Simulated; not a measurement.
# Hf2S: geometry relaxation (part 2 of 2)

Hf2S (6 atoms in the cell); DFT PBEsol, scalar-relativistic, plane waves, PAW, no spin polarisation; cutoff 420 eV, 12×12×4 k-mesh, Gaussian smearing of 0.1 eV. The structure derives from a Materials Project entry. It belongs to a series of runs on one base structure; here: biaxial strain in the a-b plane, c and atoms relaxed: -3.0 %.

Geometry of the input (Å; fractional positions):
```
3.2461  0.0000  0.0000
-1.6231  2.8112  0.0000
0.0000  0.0000  11.8742
Hf 0.6667  0.3333  0.8993
Hf 0.3333  0.6667  0.3993
Hf 0.6667  0.3333  0.6007
Hf 0.3333  0.6667  0.1007
S  0.0000  0.0000  0.7500
S  0.0000  0.0000  0.2500
```

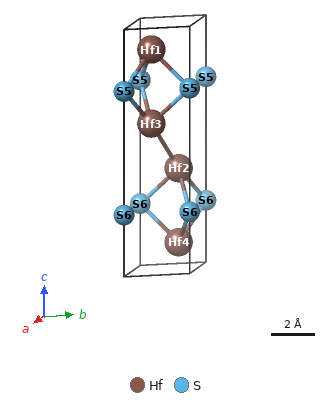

Fig. 1: The geometry at step 3 of the log (ball-and-stick view of the cell of the calculation, seen slightly off an axis; atoms are numbered from 1 in the order of the input).

What the program printed, continued
```
SCF iter   1: F=—  HF=-64168.388317 eV  |F-HF|=—  |Δ(HF+E_count)|=         —  Δρ=6.49e-6  dr2=3.84e-8  ethr=3.61e-11  ⟨swp⟩=3.0  Hψ=17323  notcnv=0
preconditioner: auto → Kerker (q_TF=auto, 2.757 Å⁻¹)  [metal: Δε(μ)=0.019 eV  Ē_g=17.075 eV  σ=0.100 eV  W_gap=0.10  n_scr=52 (ndim 8)  ℏωp=37.0 eV  f_vac=0.000  D(μ)=3.19/eV (n_scr^D=26)]
SCF iter   2: F=—  HF=-64168.388360 eV  |F-HF|=—  |Δ(HF+E_count)|=   4.33e-5  Δρ=3.66e-6  dr2=1.56e-8  ethr=3.31e-11  ⟨swp⟩=2.0  Hψ=6551  notcnv=0
SCF iter   3: F=-64168.388360 eV  HF=-64168.388360 eV  |F-HF|=2.26e-10  |Δ(HF+E_count)|=   4.69e-9  Δρ=6.82e-7  dr2=4.97e-10  ethr=1.00e-12  ⟨swp⟩=7.2  Hψ=26128  notcnv=0
SCF 5 converged in 3 iterations: F = -64168.388360 eV  dr2 = 4.97e-10
relax step   5: F+E_penalty+E_count = -64168.38835978 eV  Δ(F+E_penalty+E_count) = +1.276e-6 eV  max|allowed force component| = 2.161e-5 eV/Å  Δτ_max = 0.0000 Å  P = +4.920 GPa  Ω = 108.853 Å³  energy of the carried Pulay correction = -1.339e-4 eV  fix = [a, b, gamma]  reactions: a +7.380, b +7.380 GPa  (3 SCF iters, dr2 threshold 6.24e-10 eV, accepted)
Initial wavefunctions: pseudopotential atomic-orbital guess (no wavefunctions were taken with the density)
iter 1 solved again at ethr=9.39e-8 eV; its pass at ethr=3.10e-3 eV (dr2=1.09e-4 eV) is discarded
SCF iter   1: F=—  HF=-64168.388437 eV  |F-HF|=—  |Δ(HF+E_count)|=         —  Δρ=5.98e-6  dr2=5.42e-9  ethr=9.39e-8  ⟨swp⟩=3.2  Hψ=24516  notcnv=0
eigensolver tolerance schedule: the retry pair's looser diagonalisation over-reported the residual by 20087.67 of it (diagonalisation noise at 1.56 of the residual, at the tolerance the schedule requests for it); recorded, not acted on — ethr = c·dr2/N_el stays at c = 1.0e-1
SCF iter   2: F=—  HF=-64168.388485 eV  |F-HF|=—  |Δ(HF+E_count)|=   4.84e-5  Δρ=3.93e-6  dr2=6.88e-9  ethr=4.68e-12  ⟨swp⟩=4.8  Hψ=12665  notcnv=0
SCF iter   3: F=—  HF=-64168.388485 eV  |F-HF|=—  |Δ(HF+E_count)|=  7.42e-10  Δρ=2.18e-6  dr2=1.62e-9  ethr=4.68e-12  ⟨swp⟩=2.0  Hψ=6983  notcnv=0
SCF iter   4: F=—  HF=-64168.388485 eV  |F-HF|=—  |Δ(HF+E_count)|=  3.35e-10  Δρ=5.34e-7  dr2=1.32e-10  ethr=1.40e-12  ⟨swp⟩=2.0  Hψ=6268  notcnv=0
SCF iter   5: F=—  HF=-64168.388485 eV  |F-HF|=—  |Δ(HF+E_count)|=  7.28e-12  Δρ=9.47e-8  dr2=5.94e-12  ethr=1.00e-12  ⟨swp⟩=1.0  Hψ=3990  notcnv=0
SCF iter   6: F=-64168.388485 eV  HF=-64168.388485 eV  |F-HF|=0.00e0  |Δ(HF+E_count)|=  7.28e-12  Δρ=2.27e-8  dr2=8.54e-13  ethr=1.00e-12  ⟨swp⟩=7.4  Hψ=20216  notcnv=0
SCF 6 converged in 6 iterations: F = -64168.388485 eV  dr2 = 8.54e-13
relax step   6: F+E_penalty+E_count = -64168.38848508 eV  Δ(F+E_penalty+E_count) = -1.253e-4 eV  max|allowed force component| = 5.890e-5 eV/Å  Δτ_max = 0.0000 Å  P = +4.920 GPa  Ω = 108.853 Å³  fix = [a, b, gamma]  reactions: a +7.380, b +7.380 GPa  stress off target by 1.88e-3 GPa on what of the cell is left free  SCF on the basis re-selected at this cell (its energy is not comparable with the rows above)  (6 SCF iters)
basis re-selected at this cell: Δ(F+E_penalty+E_count) = -1.253e-4 eV, ΔP = -0.000 GPa vs the last step (what re-selecting the basis moved, of the pressure what is left beyond the Pulay correction that the steps carried, after the strain that the cell walked since its last selection, with what the two solves' SCF thresholds leave and, on support functions, any second-order correction that the steps lacked; it is no measure of the basis error at this ecutwfc). This SCF's stress stands 1.88e-3 GPa from its target on what of the cell is left free (relax.cell.stress_tol is 1.50e-2 GPa) and its largest allowed force component is 5.89e-5 eV/Å (relax.f_tol is 8.00e-3 eV/Å): within both
SCF converged after 6 iterations
Free energy (F): -64168.388485 eV
Harris-Foulkes:  -64168.388485 eV  (|F-HF|=0.00e0)
Internal energy: -64168.372545 eV  (E = F + TS)
E sigma→0 (E₀):  -64168.380515 eV
Entropy (-TS):   -0.015940 eV (-2.657 meV/atom)
Fermi energy:    19.507147 eV
--- Per-component energies (eV) ---
  E_band       = 221.853111
  E_kinetic    = 1923.672124
  E_local      = -21704.568090  (includes V_loc(G=0)·N_el)
  E_nonlocal   = -4897.472497
  E_hartree    = 10240.856890
  E_xc         = -1389.764905
  E_vxc        = -1247.564730  (∫ρ·V_xc dr)
  E_paw        = -28398.326406  (= ΣΔE_a)
  E_vpaw       = 5666.072440  (= ΣTr[D̂ρ^β])
  E_aug_tail   = -0.000002  (compensation charges beyond the density's cutoff)
  E_ewald      = -19947.897925
  E_core_change = 5.128265  (= ΣΔE_core)
  E_smearing   = -0.015940  (= −TS)
  E_closure    = 0.000000  (closes the sum)
  Σ components = -64168.388485   (vs F -64168.388485, Δ=0.00e0)
--- Forces (eV/Å), atoms counted from 1 ---
  atom   1  Hf    -0.00000000    -0.00000000    -0.00005890
  atom   2  Hf     0.00000000     0.00000000    -0.00005890
  atom   3  Hf    -0.00000000    -0.00000000     0.00005890
  atom   4  Hf     0.00000000     0.00000000     0.00005890
  atom   5  S     -0.00000000     0.00000000     0.00000000
  atom   6  S      0.00000000    -0.00000000     0.00000000
  max |Σ_I F_I| component: 1.85e-17 eV/Å
--- Stress (GPa, compression-positive) ---
        7.380369      -0.000000       0.000000
       -0.000000       7.380369       0.000000
        0.000000       0.000000      -0.001882
  P = ⅓ Tr σ = 4.9196 GPa (49.196 kbar)
--- Band table (eV; the first three rows and the last of 57) ---
  k-point 0: bands = ["-42.4541", "-42.4516", "-42.4025", "-42.4000", "-11.5967", "-11.4836", "-11.0835", "-10.9576", "-10.9063", "-10.9063", "-10.8986", "-10.8986", "-10.8102", "-10.8102", "-10.8023", "-10.8023", "3.9242", "4.0591", "7.5690", "7.5809", "7.5831", "7.5831", "7.5946", "7.5946", "7.5962", "7.5962", "7.6014", "7.6014", "7.6026", "7.6065", "7.6099", "7.6228", "7.6263", "7.6268", "7.6317", "7.6317", "7.6320", "7.6320", "7.6371", "7.6371", "7.6444", "7.6444", "7.6878", "7.6878", "7.6910", "7.6910", "11.3836", "12.3360", "14.7006", "16.1266", "16.5502", "16.5502", "16.7402", "16.7402", "17.8153", "19.0271", "19.4599", "20.1705", "20.1705", "20.2045", "20.2045", "20.5986", "20.5986", "21.5521", "21.7254", "21.7254", "22.5683", "22.5683", "22.9609", "22.9609"]
  k-point 1: bands = ["-42.4537", "-42.4520", "-42.4021", "-42.4003", "-11.5830", "-11.5042", "-11.0610", "-10.9731", "-10.9053", "-10.9053", "-10.8998", "-10.8998", "-10.8089", "-10.8089", "-10.8033", "-10.8033", "3.9434", "4.0388", "7.5701", "7.5782", "7.5844", "7.5844", "7.5920", "7.5920", "7.5974", "7.5974", "7.6007", "7.6007", "7.6033", "7.6068", "7.6111", "7.6202", "7.6272", "7.6279", "7.6327", "7.6327", "7.6334", "7.6334", "7.6370", "7.6370", "7.6430", "7.6430", "7.6878", "7.6878", "7.6910", "7.6910", "11.4928", "12.1490", "14.9451", "15.9321", "16.5761", "16.5761", "16.7103", "16.7103", "17.9201", "18.6321", "19.9520", "20.1142", "20.1142", "20.1637", "20.1637", "20.8331", "20.8331", "21.2626", "21.7112", "21.7112", "22.3357", "22.3357", "22.7892", "22.7892"]
  k-point 2: bands = ["-42.4529", "-42.4529", "-42.4012", "-42.4012", "-11.5469", "-11.5469", "-11.0138", "-11.0138", "-10.9026", "-10.9026", "-10.9026", "-10.9026", "-10.8060", "-10.8060", "-10.8060", "-10.8060", "3.9906", "3.9906", "7.5734", "7.5734", "7.5878", "7.5878", "7.5878", "7.5878", "7.5991", "7.5991", "7.5991", "7.5991", "7.6050", "7.6050", "7.6156", "7.6156", "7.6283", "7.6283", "7.6341", "7.6341", "7.6341", "7.6341", "7.6393", "7.6393", "7.6393", "7.6393", "7.6878", "7.6878", "7.6910", "7.6910", "11.7865", "11.7865", "15.4599", "15.4599", "16.6413", "16.6413", "16.6413", "16.6413", "18.2056", "18.2056", "20.1038", "20.1038", "20.1038", "20.1038", "20.6421", "20.6421", "21.3151", "21.3151", "21.3151", "21.3151", "22.4521", "22.4521", "22.4521", "22.4521"]
  k-point 56: bands = ["-42.3941", "-42.3941", "-42.3919", "-42.3919", "-11.3779", "-11.3779", "-11.3472", "-11.3472", "-11.3268", "-11.3268", "-11.1314", "-11.1314", "-11.0358", "-11.0358", "-10.9941", "-10.9941", "5.5141", "5.5141", "7.5894", "7.5894", "7.5979", "7.5979", "7.6032", "7.6032", "7.6047", "7.6047", "7.6141", "7.6141", "7.6143", "7.6143", "7.6217", "7.6217", "7.6253", "7.6253", "7.6281", "7.6281", "7.6360", "7.6360", "7.6383", "7.6383", "7.6708", "7.6708", "7.6710", "7.6710", "7.6932", "7.6932", "12.9127", "12.9127", "13.1558", "13.1558", "13.8659", "13.8659", "17.7588", "17.7588", "18.3106", "18.3106", "18.8050", "18.8050", "19.4559", "19.4559", "21.5963", "21.5963", "22.4973", "22.4973", "23.4294", "23.4294", "23.6071", "23.6071", "24.2538", "24.2538"]
--- Relaxed structure (5 steps of the walk, 5 accepted, 1 SCFs on fresh bases) ---
  F+E_penalty+E_count = -64168.38848508 eV   max|allowed force component| = 5.890e-5 eV/Å   (the final SCF, on the basis selected at the relaxed cell)
  cell:  # Å, volume = 108.8525 Å³
    - [3.246135091683645, 2.8867488205356958e-11, 0.0]
    - [-1.6230675458668224, 2.81123545349973, 0.0]
    - [0.0, 0.0, 11.928194977782097]
  atoms:
    - { symbol: Hf, position: [0.6666666666666665, 0.3333333333333333, 0.8998565673487091] }
    - { symbol: Hf, position: [0.33333333333333326, 0.6666666666666666, 0.3998565673487091] }
    - { symbol: Hf, position: [0.6666666666666665, 0.3333333333333333, 0.6001434326512906] }
    - { symbol: Hf, position: [0.33333333333333326, 0.6666666666666666, 0.1001434326512907] }
    - { symbol: S, position: [3.912740988578794e-33, 8.772869902137362e-34, 0.7499999999999998] }
    - { symbol: S, position: [-5.089571069091572e-33, -1.543340019678593e-33, 0.24999999999999994] }
```

Trajectory as extended XYZ (Å, eV, eV/Å), 6 frames, from step=1 to step=6
```
6
Lattice="3.2461 0.0000 0.0000 -1.6231 2.8112 0.0000 0.0000 0.0000 11.8742" Properties=species:S:1:pos:R:3:forces:R:3 step=1 energy=-64168.38519 pressure_GPa=5.79
Hf    1.6231    0.9371   10.6784    0.0000   0.0000   0.0890
Hf    0.0000    1.8742    4.7413    0.0000   0.0000   0.0890
Hf    1.6231    0.9371    7.1329    0.0000   0.0000  -0.0890
Hf    0.0000    1.8742    1.1958    0.0000   0.0000  -0.0890
S     0.0000    0.0000    8.9056    0.0000   0.0000   0.0000
S     0.0000    0.0000    2.9685    0.0000   0.0000   0.0000
6
Lattice="3.2461 0.0000 0.0000 -1.6231 2.8112 0.0000 0.0000 0.0000 11.9684" Properties=species:S:1:pos:R:3:forces:R:3 step=2 energy=-64168.38619 pressure_GPa=4.35
Hf    1.6231    0.9371   10.7646    0.0000   0.0000   0.0768
Hf    0.0000    1.8742    4.7803    0.0000   0.0000   0.0768
Hf    1.6231    0.9371    7.1881    0.0000   0.0000  -0.0768
Hf    0.0000    1.8742    1.2039    0.0000   0.0000  -0.0768
S     0.0000    0.0000    8.9763    0.0000   0.0000   0.0000
S     0.0000    0.0000    2.9921    0.0000   0.0000   0.0000
6
Lattice="3.2461 0.0000 0.0000 -1.6231 2.8112 0.0000 0.0000 0.0000 11.9287" Properties=species:S:1:pos:R:3:forces:R:3 step=3 energy=-64168.38833 pressure_GPa=4.92
Hf    1.6231    0.9371   10.7332    0.0000   0.0000   0.0145
Hf    0.0000    1.8742    4.7688    0.0000   0.0000   0.0145
Hf    1.6231    0.9371    7.1599    0.0000   0.0000  -0.0145
Hf    0.0000    1.8742    1.1955    0.0000   0.0000  -0.0145
S     0.0000    0.0000    8.9465    0.0000   0.0000   0.0000
S     0.0000    0.0000    2.9822    0.0000   0.0000   0.0000
6
Lattice="3.2461 0.0000 0.0000 -1.6231 2.8112 0.0000 0.0000 0.0000 11.9276" Properties=species:S:1:pos:R:3:forces:R:3 step=4 energy=-64168.38836 pressure_GPa=4.93
Hf    1.6231    0.9371   10.7331    0.0000   0.0000   0.0005
Hf    0.0000    1.8742    4.7693    0.0000   0.0000   0.0005
Hf    1.6231    0.9371    7.1583    0.0000   0.0000  -0.0005
Hf    0.0000    1.8742    1.1945    0.0000   0.0000  -0.0005
S     0.0000    0.0000    8.9457    0.0000   0.0000   0.0000
S     0.0000    0.0000    2.9819    0.0000   0.0000   0.0000
6
Lattice="3.2461 0.0000 0.0000 -1.6231 2.8112 0.0000 0.0000 0.0000 11.9282" Properties=species:S:1:pos:R:3:forces:R:3 step=5 energy=-64168.38836 pressure_GPa=4.92
Hf    1.6231    0.9371   10.7337    0.0000   0.0000   0.0000
Hf    0.0000    1.8742    4.7696    0.0000   0.0000   0.0000
Hf    1.6231    0.9371    7.1586    0.0000   0.0000   0.0000
Hf    0.0000    1.8742    1.1945    0.0000   0.0000   0.0000
S     0.0000    0.0000    8.9461    0.0000   0.0000   0.0000
S     0.0000    0.0000    2.9820    0.0000   0.0000   0.0000
6
Lattice="3.2461 0.0000 0.0000 -1.6231 2.8112 0.0000 0.0000 0.0000 11.9282" Properties=species:S:1:pos:R:3:forces:R:3 step=6 energy=-64168.38849 pressure_GPa=4.92
Hf    1.6231    0.9371   10.7337    0.0000   0.0000  -0.0001
Hf    0.0000    1.8742    4.7696    0.0000   0.0000  -0.0001
Hf    1.6231    0.9371    7.1586    0.0000   0.0000   0.0001
Hf    0.0000    1.8742    1.1945    0.0000   0.0000   0.0001
S     0.0000    0.0000    8.9461    0.0000   0.0000   0.0000
S     0.0000    0.0000    2.9820    0.0000   0.0000   0.0000
```

Summary

- outcome: converged
- space group (tolerance 0.01 Å): P6₃/mmc (194)
- electrons treated: 116
- free energy: −64168.3885 eV
- Fermi energy: 19.507 eV
- gap on the k-point mesh: none (metallic)
- pressure: 4.92 GPa
- final volume: 108.85 Å³
- largest force (length of the vector) at the end: under 0.001 eV/Å
- final cell: a = 3.246 Å, b = 3.246 Å, c = 11.928 Å, α = 90.00°, β = 90.00°, γ = 120.00°
- hardware: 1 thread of Intel Xeon @ 2.90GHz (Ice Lake), 192 GiB of memory available, shared host
- wall time: 2.2 min
- peak memory: 0.67 GiB

Notes

Spin–orbit coupling is left out, which matters for Hf.
